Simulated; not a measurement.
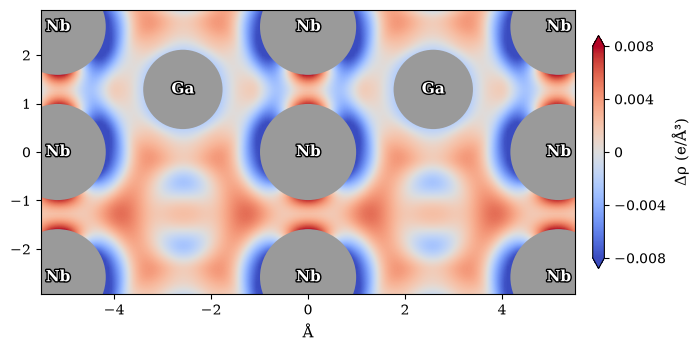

Nb3Ga: difference of two self-consistent densities at the same geometry, ρ(r2SCAN) − ρ(PBE), on the (001) plane of the conventional cell. Grey discs cover the cores, where the PAW densities can't be compared. Cores are masked to 1.0 Å (Nb) and 0.8 Å (Ga).

Space group Pm-3n.

Both runs: unnamed code, scalar-relativistic, plane waves and PAW, same cutoff, k-points and PAW files (made with PBE).

### What differs between the two levels of theory?

Against PBE, and outside the masked cores, the largest gain, 0.006 e/Å³, lies 1.8 Å from a niobium nucleus, and the largest loss lies at the edge of the masked core of Nb.
Bader charges are Nb +0.25 and Ga −0.74 e with PBE and Nb +0.30 and Ga −0.89 e with r2SCAN. Among metals such charges hang on how the charge between the atoms is shared out.
At this volume the pressure is 2 GPa with PBE and 0 GPa with r2SCAN.

Time and hardware: of two timed runs behind this (inputs of 8 atoms), the shorter took 55 s of wall time and the longer 66 s, on 2 threads of Arm Neoverse N1. The hosts were shared with other jobs. The program was a development build.
